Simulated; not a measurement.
Run report: Si16O (charge −1), single-point calculation

Si16O (defect cell, 17 atoms in the cell, total charge −1), computed with DFT, PBE, dispersion d3bjatm, plane waves, PAW, spin-polarised.

The structure derives from a Materials Project entry. Figures and captions count atoms from 1; the log counts them from 0 in places.

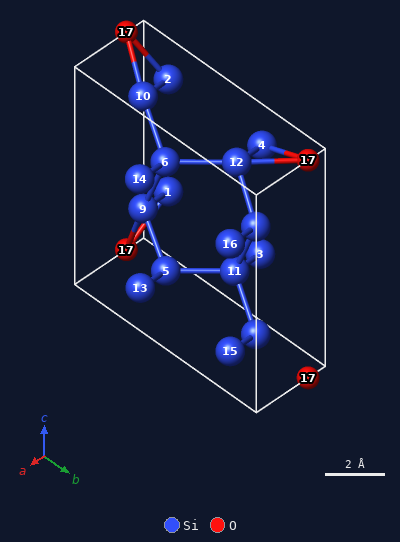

**Figure 1.** The structure (ball-and-stick view of the cell of the calculation, seen slightly off an axis; atoms are numbered from 1 in the order of the input).

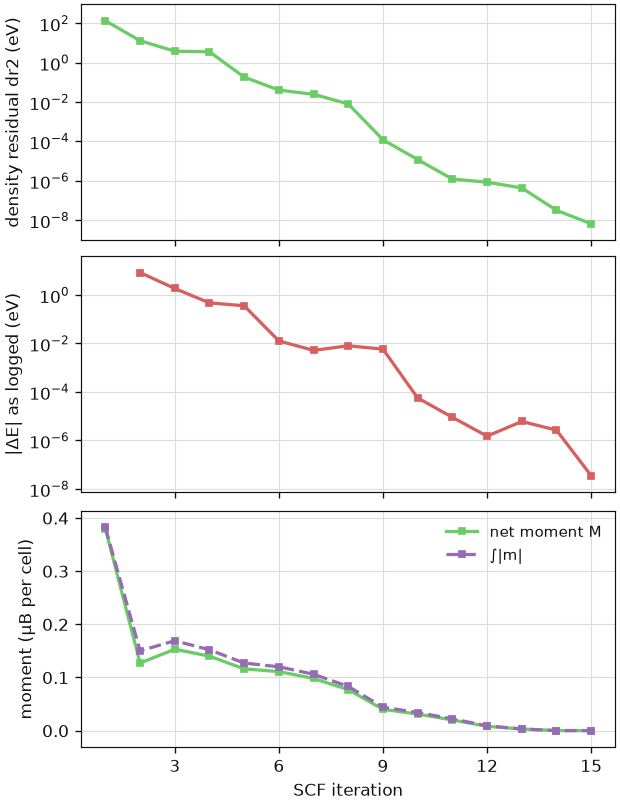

**Figure 2.** Convergence of the self-consistent field: density residual dr2, size of the energy change and magnetic moment against the SCF iteration. The residual falls at every step. The net moment goes from 0.4 to 0.0 μB per cell, and ∫|m| falls to zero.

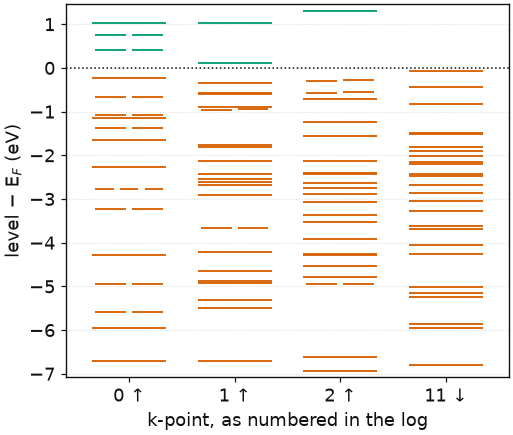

**Figure 3.** Kohn–Sham levels near the Fermi level (dotted) at the few k-points that the log prints; levels within 0.02 eV of each other stand side by side. The system is metallic on the full mesh.

The input and output of the run follow.

**The input**
```yaml
crystal:
  lattice:
    - [0.0, 0.0, 6.3650227274]
    - [7.7025612697, 1.0e-10, 0.0]
    - [-3.8512806349, 6.6706137337, 0.0]
  atoms:
    - { symbol: Si, position: [0.0669430868, 0.1614972347, 0.3229944693], spin: 0.077 }
    - { symbol: Si, position: [0.0669430868, 0.1614972347, 0.8385027653], spin: 0.077 }
    - { symbol: Si, position: [0.0641478481, 0.6666666667, 0.3333333333] }
    - { symbol: Si, position: [0.0669430868, 0.6770055307, 0.8385027653], spin: 0.077 }
    - { symbol: Si, position: [0.5653014661, 0.3366890932, 0.1683445466], spin: 0.077 }
    - { symbol: Si, position: [0.56529952, 0.3333333333, 0.6666666667] }
    - { symbol: Si, position: [0.5653014661, 0.8316554534, 0.1683445466], spin: 0.077 }
    - { symbol: Si, position: [0.5653014661, 0.8316554534, 0.6633109068], spin: 0.077 }
    - { symbol: Si, position: [0.4330569132, 0.1614972347, 0.3229944693], spin: 0.077 }
    - { symbol: Si, position: [0.4330569132, 0.1614972347, 0.8385027653], spin: 0.077 }
    - { symbol: Si, position: [0.4358521519, 0.6666666667, 0.3333333333] }
    - { symbol: Si, position: [0.4330569132, 0.6770055307, 0.8385027653], spin: 0.077 }
    - { symbol: Si, position: [0.9346985339, 0.3366890932, 0.1683445466], spin: 0.077 }
    - { symbol: Si, position: [0.93470048, 0.3333333333, 0.6666666667] }
    - { symbol: Si, position: [0.9346985339, 0.8316554534, 0.1683445466], spin: 0.077 }
    - { symbol: Si, position: [0.9346985339, 0.8316554534, 0.6633109068], spin: 0.077 }
    - { symbol: O, position: [0.25, 0.0, 0.0], spin: 0.077 }
  host:
    lattice:
      - [3.8512806348, 0.0, 0.0]
      - [-1.9256403174, 3.3353068669, 0.0]
      - [0.0, 0.0, 6.3650227274]
    atoms:
      - { symbol: Si, position: [0.3333333333, 0.6666666667, 0.0629309403] }
      - { symbol: Si, position: [0.6666666667, 0.3333333333, 0.5629309403] }
      - { symbol: Si, position: [0.3333333333, 0.6666666667, 0.4370690597] }
      - { symbol: Si, position: [0.6666666667, 0.3333333333, 0.9370690597] }
total_charge: -1
basis:
  ecutwfc: 420
  xc_grid: 2
kpoints:
  mp_grid: { grid: [5, 4, 4], shift: [0.0, 0.0, 0.0] }
hamiltonian:
  xc: pbe
  dispersion: d3bjatm
scf:
  occupations: { method: tetrahedron }
  n_extra_bands: 4
output:
  forces: true
  eigenvalues: true
magnetization:
  spin_polarized: true
```

Launch command:
```bash
dft run input.yaml --threads 4 --pin off --max-ram 8192MiB --backend cpu --events-out ev --progress --plain --runs-dir out
```

**Output**
```
Warning: output.forces, output.stress, relax.cell or npt_langevin: where a Kohn–Sham band that disperses or a degenerate level is filled in part under the method tetrahedron, the forces or the stress that this run publishes need not agree with its energy (scf.occupations.method in the input reference, under Limitations); prefer a smearing scheme for the forces or the stress
Warning: the band count 40 (scf.n_extra_bands) hosts the net moment |M| = 1.0010 μB (N_el = 71) but caps the reachable moment at 2·n_bands − N_el = 9.0000 μB, below the 54 bands that the automatic rule leaves for it — a moment growing past the seed, or the majority channel's smearing tail, pins there with fewer empty majority states than that count leaves; raise or omit scf.n_extra_bands unless the cap is intended
scf.n_extra_bands = 4 over 36 filled bands (N_el = 71.0): the run solves 40 bands
Engine: dft, aarch64-unknown-linux-gnu
Pseudopotentials: kind: paw
Pseudopotential: Si, paw, valence charge 4, recommended cutoff 420 eV (normal), Si.paw
Pseudopotential: O, paw, valence charge 6, recommended cutoff 420 eV (normal), O.paw
Functional definition: PBE
  parameter kappa = 0.804
  parameter beta = 0.06672455060314922
  exchange = pbe_x(kappa = kappa, mu = beta*pi^2/3)
  correlation = pbe_c(beta = beta)
Crystal: 17 atoms, lattice volume = 327.040 Å³
Basis set: ecut = 420 eV, 6375 PW (Γ), exchange–correlation on 90×108×108 points (8 copies of the dense FFT grid, shifted against one another)
Bands: 40, of which v1, the nominal top of the filled ones, is band 36 counted from 1 (35 counted from 0)
Symmetry: 12 space group operations
Space group: P-6m2 (ITA 187), of the structure as read, at distance tolerance 6.9e-5 Å
Magnetic group: BNS 187.209 (UNI 1439), of the structure as read, at distance tolerance 6.9e-5 Å
k-points: 12 of 80 (time reversal used)
Non-local potential: Si, projectors of the file, l = 0: 2, l = 1: 2, l = 2: 2
Non-local potential: O, projectors of the file, l = 0: 2, l = 1: 2, l = 2: 1
PAW form: soft (Blöchl's): semilocal exchange-correlation on the pseudo side does not see the compensation charge
PAW one-centre angular grid: Si, 110 points (default); XC on 64 Gauss nodes
PAW one-centre angular grid: O, 110 points (default); XC on 64 Gauss nodes
Initial density: superposition of atomic densities (chi_scale 0.1, normalization cell, long waves kept (reshape's long-wave potential 0.50 eV rms))
Starting moments: Σ|m| = 1.001 μB on 13 of 17 sites
Initial wavefunctions: pseudopotential atomic-orbital guess
Functional: x = pbe(κ = 0.804, μ = 0.2195149727645171), c = pbe(β = 0.06672455060314922)
SCF iter   1: F=—  HF=-10746.657563 eV  |F-HF|=—  |Δ(HF+E_count)|=         —  Δρ=7.12e-2 (↑7.12e-2 ↓7.12e-2)  dr2=1.34e2  dr2_m=5.51e-3  M=0.380 μB ∫|m|=0.382 μB  β_m=0.30  ethr=3.10e-3  ⟨swp⟩=7.7  Hψ=5138  notcnv=0
preconditioner: auto → Kerker (q_TF=auto, 2.115 Å⁻¹)  [metal: no gap  n_scr=46 (ndim 8)  ℏωp=17.3 eV  f_vac=0.000]
spin=Collinear: Kerker preconditioning applied to the charge; magnetization (m = ρ↑ − ρ↓) channel mixes plain (no charge-response kernel on spin).
SCF iter   2: F=—  HF=-10738.235828 eV  |F-HF|=—  |Δ(HF+E_count)|=    8.42e0  Δρ=3.44e-2 (↑3.32e-2 ↓3.44e-2)  dr2=1.29e1  dr2_m=6.69e-3  M=0.127 μB ∫|m|=0.150 μB  β_m=0.30  ethr=3.10e-3  ⟨swp⟩=4.1  Hψ=4152  notcnv=0
SCF iter   3: F=—  HF=-10736.380849 eV  |F-HF|=—  |Δ(HF+E_count)|=    1.85e0  Δρ=1.59e-2 (↑1.58e-2 ↓1.59e-2)  dr2=3.77e0  dr2_m=2.37e-3  M=0.153 μB ∫|m|=0.169 μB  β_m=0.30  ethr=3.10e-3  ⟨swp⟩=3.0  Hψ=2286  notcnv=0
SCF iter   4: F=—  HF=-10735.909366 eV  |F-HF|=—  |Δ(HF+E_count)|=   4.71e-1  Δρ=1.40e-2 (↑1.36e-2 ↓1.40e-2)  dr2=3.53e0  dr2_m=1.23e-3  M=0.140 μB ∫|m|=0.152 μB  β_m=0.30  ethr=3.10e-3  ⟨swp⟩=3.1  Hψ=2149  notcnv=0
SCF iter   5: F=—  HF=-10735.551272 eV  |F-HF|=—  |Δ(HF+E_count)|=   3.58e-1  Δρ=3.68e-3 (↑3.33e-3 ↓3.68e-3)  dr2=1.83e-1  dr2_m=8.40e-4  M=0.116 μB ∫|m|=0.127 μB  β_m=0.30  ethr=3.10e-3  ⟨swp⟩=2.5  Hψ=2046  notcnv=0
Mixer restart at iter 5: flushing history
spin-set hold released at iteration 5 (site moments contracting): the magnetisation degrees of freedom join the quasi-Newton model from the next iteration; the mixer history was flushed
SCF iter   6: F=—  HF=-10735.538554 eV  |F-HF|=—  |Δ(HF+E_count)|=   1.27e-2  Δρ=1.85e-3 (↑1.85e-3 ↓1.85e-3)  dr2=4.00e-2  dr2_m=4.57e-4  M=0.111 μB ∫|m|=0.120 μB  β_m=0.35  ethr=2.57e-4  ⟨swp⟩=2.1  Hψ=1443  notcnv=0
SCF iter   7: F=—  HF=-10735.543718 eV  |F-HF|=—  |Δ(HF+E_count)|=   5.16e-3  Δρ=1.36e-3 (↑1.28e-3 ↓1.36e-3)  dr2=2.44e-2  dr2_m=2.72e-4  M=0.098 μB ∫|m|=0.106 μB  β_m=0.37  ethr=5.64e-5  ⟨swp⟩=1.5  Hψ=975  notcnv=0
SCF iter   8: F=—  HF=-10735.551721 eV  |F-HF|=—  |Δ(HF+E_count)|=   8.00e-3  Δρ=6.79e-4 (↑6.70e-4 ↓6.79e-4)  dr2=7.93e-3  dr2_m=9.79e-5  M=0.077 μB ∫|m|=0.083 μB  β_m=0.79  ethr=3.44e-5  ⟨swp⟩=2.0  Hψ=1056  notcnv=0
SCF iter   9: F=—  HF=-10735.557528 eV  |F-HF|=—  |Δ(HF+E_count)|=   5.81e-3  Δρ=1.43e-4 (↑7.87e-5 ↓1.43e-4)  dr2=1.20e-4  dr2_m=2.33e-5  M=0.040 μB ∫|m|=0.044 μB  β_m=0.89  ethr=1.12e-5  ⟨swp⟩=3.2  Hψ=1990  notcnv=0
SCF iter  10: F=—  HF=-10735.557584 eV  |F-HF|=—  |Δ(HF+E_count)|=   5.64e-5  Δρ=7.34e-5 (↑7.34e-5 ↓7.15e-5)  dr2=1.18e-5  dr2_m=1.44e-5  M=0.031 μB ∫|m|=0.034 μB  β_m=0.95  ethr=1.69e-7  ⟨swp⟩=3.9  Hψ=2064  notcnv=0
SCF iter  11: F=—  HF=-10735.557593 eV  |F-HF|=—  |Δ(HF+E_count)|=   8.95e-6  Δρ=4.60e-5 (↑4.25e-5 ↓4.60e-5)  dr2=1.21e-6  dr2_m=5.73e-6  M=0.020 μB ∫|m|=0.022 μB  β_m=0.97  ethr=1.66e-8  ⟨swp⟩=3.6  Hψ=2149  notcnv=0
SCF iter  12: F=—  HF=-10735.557592 eV  |F-HF|=—  |Δ(HF+E_count)|=   1.49e-6  Δρ=2.02e-5 (↑1.65e-5 ↓2.02e-5)  dr2=8.36e-7  dr2_m=9.13e-7  M=0.008 μB ∫|m|=0.009 μB  β_m=0.99  ethr=1.71e-9  ⟨swp⟩=4.6  Hψ=2952  notcnv=0
SCF iter  13: F=—  HF=-10735.557586 eV  |F-HF|=—  |Δ(HF+E_count)|=   6.02e-6  Δρ=8.66e-6 (↑8.66e-6 ↓4.44e-6)  dr2=4.29e-7  dr2_m=9.25e-8  M=0.003 μB ∫|m|=0.003 μB  β_m=0.99  ethr=1.18e-9  ⟨swp⟩=4.0  Hψ=2427  notcnv=0
iter 14 did not close the SCF: its close was put off for a magnetic moment that had not settled (scf_convergence_deferred on its scf_iter line)
SCF iter  14: F=-10735.557589 eV  HF=-10735.557589 eV  |F-HF|=5.79e-9  |Δ(HF+E_count)|=   2.64e-6  Δρ=9.53e-7 (↑9.53e-7 ↓9.28e-7)  dr2=3.12e-8  dr2_m=1.14e-10  M=0.000 μB ∫|m|=0.000 μB  β_m=1.00  ethr=1.41e-10  ⟨swp⟩=3.0  Hψ=4448  notcnv=0
SCF iter  15: F=-10735.557589 eV  HF=-10735.557589 eV  |F-HF|=2.41e-9  |Δ(HF+E_count)|=   3.50e-8  Δρ=4.39e-7 (↑4.36e-7 ↓4.39e-7)  dr2=6.46e-9  dr2_m=3.00e-11  M=0.000 μB ∫|m|=0.000 μB  ethr=4.39e-11  ⟨swp⟩=2.0  Hψ=3160  notcnv=0
SCF 1 converged in 15 iterations: F = -10735.557589 eV  dr2 = 6.46e-9
  greatest PAW one-centre occupation: 0.878 electrons in one spin orbital (limit 2), on the O atom at site 16 (counted from 0), in its partial waves of l = 0
WARN: the starting moments were not kept: the SCF closed with an absolute magnetisation of 2.8e-5 μB, where they sum to 1.001 μB in size (13 sites). That is at most 0.1 of that sum. Measured as dr2_m measures the in/out step, that magnetisation stands 2.0e-10 eV from none, at or under the dr2_threshold of 1.0e-7 eV: it is no larger than a step whose dr2_m would equal this threshold. The system may hold no moment; this SCF shows only that its start led to no more than that. To try another start: raise the starting moments (crystal.atoms[].spin, magnetization.per_species, magnetization.initial_magnetization, or on a non-collinear deck that types none of these the spinor_matrix: blocks that start its atoms; where the total moment is fixed, keep their sum and leave initial_magnetization as it is; typed ones take the place of any that the run laid by itself, positive ones on a crystal's lanthanoids without a Hubbard term where scf.initial_density.shell_occupations: [] is typed) or, if the notice of its spin-set hold's release reads "site moments contracting" or "site moments show no strong build", lengthen the hold (scf.mixing.spin_hold: { on: { confirm: 4 } }). Each may lead to a state that holds a moment. A second SCF, from the converged charge density, with the starting moments and any scf.initial_density.shell_occupations laid on it anew, would have followed, and was not run: the deck does not ask for one (magnetization.retry_lost_moments is false, the default). To let it run, set magnetization.retry_lost_moments: true and run the deck again, where that key's refused combinations let it; where memory then withholds it, that run's warning says so.
this state was not tested for a lower state beside it, because cold or Methfessel-Paxton smearing, or corrected tetrahedra, fill the levels in a way that the test cannot read (fill_not_monotonic; see scf.lower_state_search)
SCF converged after 15 iterations
Magnetization: 0.0000 μB (35.5000 up, 35.5000 down)
Absolute magnetization: 0.0000 μB (∫|ρ↑−ρ↓|, with the PAW one-centre terms)
Spin contamination: 0.0000 ħ² per cell (⟨S²⟩ above its minimum at these occupations)
Per-site moments (μB) at R_I (Å): [(4.133246946378116e-7, 0.9612581656636937), (4.133246946599028e-7, 0.9612581656636937), (2.989752815584859e-7, 0.9695035034626567), (4.133246946234305e-7, 0.9612581656636937), (1.3894166226518224e-7, 0.9695035034626569), (1.1431551950433743e-6, 0.9698887711933933), (1.389416622750485e-7, 0.9695035034626567), (1.3894166223638984e-7, 0.9695035034626569), (4.133246946461288e-7, 0.9612581656636937), (4.1332469463549974e-7, 0.9612581656636937), (2.9897528154415157e-7, 0.9695035034626567), (4.133246945787852e-7, 0.9612581656636937), (1.389416622779113e-7, 0.969503503462657), (1.1431551950546511e-6, 0.9698887711933933), (1.3894166227598996e-7, 0.9695035034626567), (1.389416622773446e-7, 0.969503503462657), (1.0941487180484167e-5, 1.0103958926204106)]
Free energy (F): -10735.557589 eV
Harris-Foulkes:  -10735.557589 eV  (|F-HF|=2.41e-9)
Internal energy: -10735.556129 eV  (E = F + TS)
E sigma→0 (E₀):  -10735.557589 eV
Entropy (-TS):   -0.001459 eV (-0.086 meV/atom)
Fermi energy:    6.171040 eV
--- Per-component energies (eV) ---
  E_band       = 75.752289
  E_kinetic    = 827.616671
  E_local      = -1031.621778  (includes V_loc(G=0)·N_el)
  E_nonlocal   = 465.471223
  E_hartree    = 370.204932
  E_xc         = -964.834063
  E_vxc        = -852.423794  (∫ρ·V_xc dr)
  E_paw        = -8361.176927  (= ΣΔE_a)
  E_vpaw       = -73.701166  (= ΣTr[D̂ρ^β])
  E_aug_tail   = 0.002430  (compensation charges beyond the density's cutoff)
  E_ewald      = -2036.302029
  E_disp       = -4.916589  (pairwise vdW)
  E_smearing   = -0.001459  (= −TS)
  E_closure    = 0.000000  (closes the sum)
  E_deformation_potential = -12.614086  (in the stress; not in F)
  Σ components = -10735.557589   (vs F -10735.557589, Δ=0.00e0)
--- Forces (eV/Å), atoms counted from 1 ---
  atom   1  Si     0.00000000    -0.00498803    -0.02411086
  atom   2  Si    -0.00431976     0.00249401    -0.02411086
  atom   3  Si    -0.00000000    -0.00000000     0.00507913
  atom   4  Si     0.00431976     0.00249401    -0.02411086
  atom   5  Si    -0.01063376    -0.00613940    -0.00245607
  atom   6  Si     0.00000000     0.00000000    -0.00978379
  atom   7  Si     0.01063376    -0.00613940    -0.00245607
  atom   8  Si    -0.00000000     0.01227881    -0.00245607
  atom   9  Si     0.00000000    -0.00498803     0.02411086
  atom  10  Si    -0.00431976     0.00249401     0.02411086
  atom  11  Si    -0.00000000    -0.00000000    -0.00507913
  atom  12  Si     0.00431976     0.00249401     0.02411086
  atom  13  Si    -0.01063376    -0.00613940     0.00245607
  atom  14  Si     0.00000000     0.00000000     0.00978379
  atom  15  Si     0.01063376    -0.00613940     0.00245607
  atom  16  Si    -0.00000000     0.01227881     0.00245607
  atom  17  O     -0.00000000    -0.00000000     0.00000000
  max |Σ_I F_I| component: 1.14e-16 eV/Å
--- Band table (eV; the first three rows and the last of 24) ---
  k-point 0 ↑: bands = ["-10.7973", "-5.4402", "-3.7081", "-3.7081", "-3.4550", "-3.3711", "-2.0159", "-2.0159", "-1.6652", "-1.1740", "-1.1740", "-1.0196", "-0.5324", "0.2199", "0.5727", "0.5727", "1.2243", "1.2243", "1.8958", "2.9297", "2.9297", "3.3920", "3.3920", "3.3935", "3.9094", "4.5094", "4.8039", "4.8039", "5.0283", "5.0801", "5.0801", "5.4991", "5.4991", "5.9343", "6.5739", "6.5739", "6.9112", "6.9112", "7.1991", "7.6850"]
  k-point 1 ↑: bands = ["-10.7963", "-5.3054", "-4.1133", "-3.7800", "-3.4918", "-3.2767", "-1.8794", "-1.8193", "-1.6956", "-1.2684", "-1.2647", "-1.1212", "-0.5351", "0.6631", "0.8681", "1.2541", "1.2942", "1.5183", "1.9590", "2.5067", "2.5127", "3.2705", "3.4796", "3.5629", "3.6168", "3.7329", "4.0468", "4.3683", "4.4108", "5.2041", "5.2171", "5.2648", "5.5624", "5.6031", "5.8244", "6.2700", "7.1906", "8.0515", "8.0575", "8.3077"]
  k-point 2 ↑: bands = ["-10.7954", "-5.0343", "-4.6237", "-3.8426", "-3.4971", "-2.8593", "-2.5937", "-1.6343", "-1.6155", "-1.3411", "-1.2339", "-0.7727", "-0.4530", "1.2138", "1.2150", "1.3841", "1.6424", "1.8782", "1.9007", "2.2464", "2.6369", "2.8020", "3.0958", "3.2895", "3.4255", "3.5361", "3.7303", "3.7583", "4.0369", "4.6152", "4.9395", "5.4562", "5.6038", "5.6203", "5.8748", "5.8904", "7.4755", "7.7920", "7.9301", "8.4859"]
  k-point 11 ↓: bands = ["-10.7917", "-4.5978", "-4.1207", "-3.9377", "-3.7938", "-3.3326", "-3.2199", "-2.6933", "-2.3103", "-0.9432", "-0.6249", "0.2126", "0.3058", "0.9344", "1.0211", "1.1595", "1.9057", "2.1181", "2.4886", "2.5487", "2.8888", "3.1291", "3.2972", "3.4907", "3.6930", "3.7298", "3.9641", "4.0068", "4.1546", "4.2743", "4.3573", "4.6460", "4.6832", "5.3399", "5.7341", "6.0975", "8.0227", "8.0969", "8.2001", "8.6228"]
```

**Summary**

| quantity | value |
| --- | --- |
| outcome | converged |
| electrons treated | 71 |
| free energy | −10735.5576 eV |
| Fermi energy | 6.171 eV |
| gap on the k-point mesh | none (metallic) |
| net moment of the cell | 0.00 μB |
| integrated absolute moment | 0.00 μB |
| largest force (length of the vector) | 0.025 eV/Å |
| hardware | 4 threads of Arm Neoverse V1, 24 GiB of memory available, shared host |
| wall time | 15 s (CPU time 54 s) |
| peak memory | 0.75 GiB |

**Remarks**

Settings noted for this run: scf.occupations.width removed; scf.occupations.method set to tetrahedron (from gaussian); hamiltonian.dispersion set to d3bjatm; scf.n_extra_bands set to 4. Notes on the run: starting moments were lost or changed; no lower state was ruled out; forces and stress from tetrahedron occupations may miss the slope of the energy.
